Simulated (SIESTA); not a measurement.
# A series of single points on NbRu

System: NbRu (P4/mmm, 2 atoms in the cell).
Method: Kohn-Sham DFT of a periodic cell, PBEsol, PseudoDojo 0.4 standard, converted to PSML, no spin polarisation (SIESTA 5.4.2).

The 7 runs differ only in the geometry, by an even scaling of the cell at fixed fractional positions. The structure derives from an entry of the Crystallography Open Database.

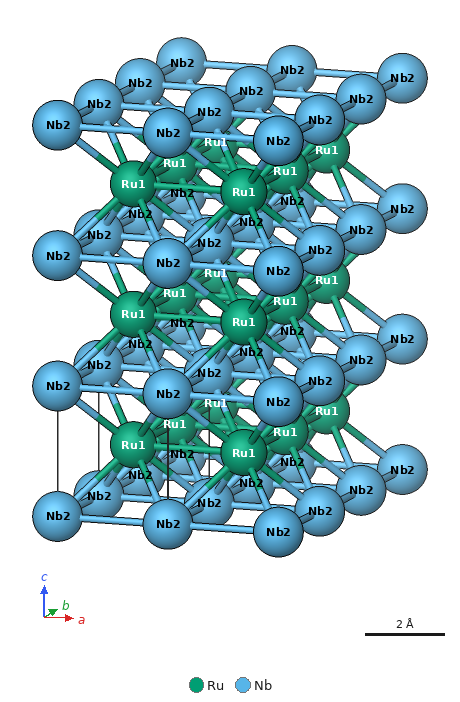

Figure 1. The structure of run 4 (ball-and-stick view of the cell of the calculation, repeated 2 × 3 × 3, seen slightly off an axis; atoms are numbered from 1 in the order of the input). An atom can appear more than once, as a periodic image.

## Input of run 4
```
SystemName                      NbRu
SystemLabel                     NbRu
NumberOfSpecies                 2
NumberOfAtoms                   2
%block ChemicalSpeciesLabel
  1  44 Ru
  2  41 Nb
%endblock ChemicalSpeciesLabel

LatticeConstant                 1.0 Ang
%block LatticeVectors
     3.0000000000     0.0000000000     0.0000000000
     0.0000000000     3.0000000000     0.0000000000
     0.0000000000     0.0000000000     3.3800000000
%endblock LatticeVectors
AtomicCoordinatesFormat         Fractional
%block AtomicCoordinatesAndAtomicSpecies
     0.5000000000     0.5000000000     0.5000000000  1  Ru
     0.0000000000     0.0000000000     0.0000000000  2  Nb
%endblock AtomicCoordinatesAndAtomicSpecies

%block kgrid.MonkhorstPack
    9   0   0  0.0
    0   9   0  0.0
    0   0   8  0.0
%endblock kgrid.MonkhorstPack
XC.Functional                   GGA
XC.Authors                      PBEsol
PAO.BasisSize                   DZP
PAO.EnergyShift                 0.003 Ry
Mesh.Cutoff                     800 Ry
OccupationFunction              FD
ElectronicTemperature           0.05 eV
MaxSCFIterations                120
SCF.MustConverge                false
SCF.Mixer.Method                Pulay
SCF.Mixer.Weight                0.25
SCF.Mixer.History               8
SCF.DM.Tolerance                5.0e-05
SCF.H.Tolerance                 1.0e-03 eV
WriteForces                     true
Charge.Mulliken                 end
%block PAO.Basis
  Ru 5
  n=4 0 2
    3.003 0.000
  n=5 0 2
    8.548 0.000
  n=4 1 2
    3.442 0.000
  n=5 1 1
    8.548
  n=4 2 2
    5.925 0.000
  Nb 5
  n=4 0 2
    3.366 0.000
  n=5 0 2
    9.113 0.000
  n=4 1 2
    3.905 0.000
  n=5 1 1
    9.113
  n=4 2 2
    7.312 0.000
%endblock PAO.Basis
```

Command:
```bash
siesta NbRu.fdf > NbRu.out 2>&1
```

Run 5 differs from it as follows:
```diff
-     3.0000000000     0.0000000000     0.0000000000
-     0.0000000000     3.0000000000     0.0000000000
-     0.0000000000     0.0000000000     3.3800000000
+     3.0198681287     0.0000000000     0.0000000000
+     0.0000000000     3.0198681287     0.0000000000
+     0.0000000000     0.0000000000     3.4023847583
```

## Results, with one run withheld

| run | volume per atom (Å³) | free energy per atom, from the lowest run given (meV) | pressure (GPa) |
| --- | --- | --- | --- |
| 1 | 14.297 | 107.66 | 27.90 |
| 2 | 14.602 | 61.77 | 20.49 |
| 3 | 14.906 | 29.20 | 13.89 |
| 4 | 15.210 | 8.85 | 7.70 |
| 5 | 15.514 | ? | ? |
| 6 | 15.818 | 0.00 | −2.62 |
| 7 | 16.123 | 9.33 | −7.13 |

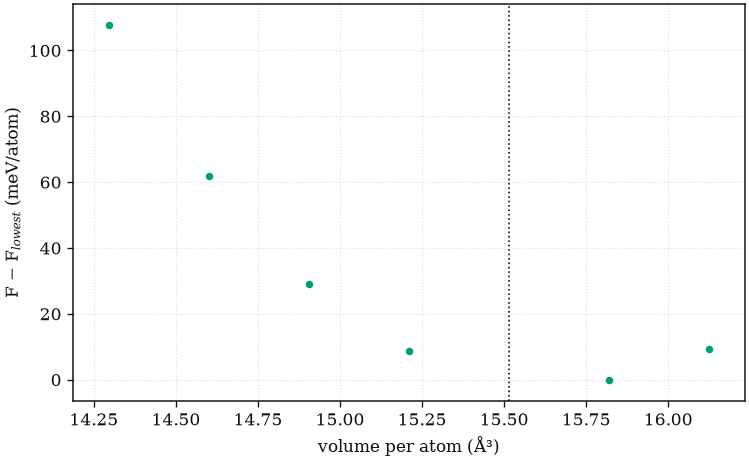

Figure 2. Free energy per atom of the runs given; the dotted line marks run 5.

Estimate the energy of run 5 from the others.

A cubic polynomial in V^(−2/3) (the Birch–Murnaghan form), fitted to the 6 runs given, misses them by at most 0.09 meV per atom. With x = V^(−2/3) − 0.16342 Å⁻², it reads F = 12.74 + 7929 x + 1.1074e+06 x² + 6.1367e+05 x³ (meV per atom). At run 5 it gives −0.52 meV per atom, and the run itself gives −0.48. The slope of the fit gives a pressure −dF/dV of 2.28 GPa there, and the run prints 2.22 GPa. The two needn't agree exactly: the fit is approximate, and the printed stress carries an error of its own. The fit has its minimum at 15.650 Å³ per atom, where V d²F/dV² gives 256 GPa. Cell shape and fractional positions are held, so this is the stiffness under even scaling; the relaxed bulk modulus wasn't computed.

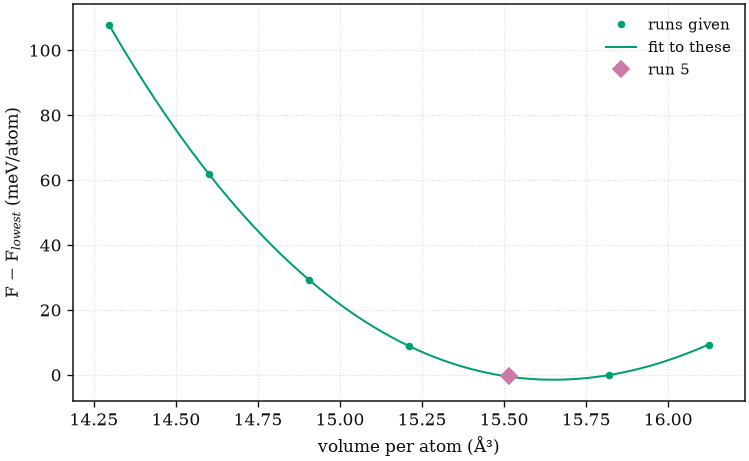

Figure 3. The fit and the withheld run.

## Some lines of the output (run 5)
```
[...]
outcell: Cell volume (Ang**3)        :     31.0284
stepf: Fermi-Dirac step function
siesta: Etot    =     -4440.870251
siesta: FreeEng =     -4440.890189
        iscf     Eharris(eV)        E_KS(eV)     FreeEng(eV)     dDmax    Ef(eV) dHmax(eV)
siesta: E_KS(eV) =            -4442.6497
siesta: E_KS - E_eggbox =     -4442.6497
siesta: Etot    =     -4442.649733
siesta: FreeEng =     -4442.676212
siesta:         Fermi =      -5.109439
siesta: Cell volume =         31.028400 Ang**3
    Orbital volume contribution        =           3.250153 eV
```

Notes: Points of doubt noted for this run: mulliken charges of long orbitals. With a small basis of atomic orbitals these values can differ much from converged plane-wave results.

Cost: 7 timed runs behind this (PBEsol single point; inputs of 2 atoms) took 93 s to 1.7 min of wall time each (median 96 s), on one thread of Arm Neoverse V2. The hosts were shared with other jobs, which can slow a run.
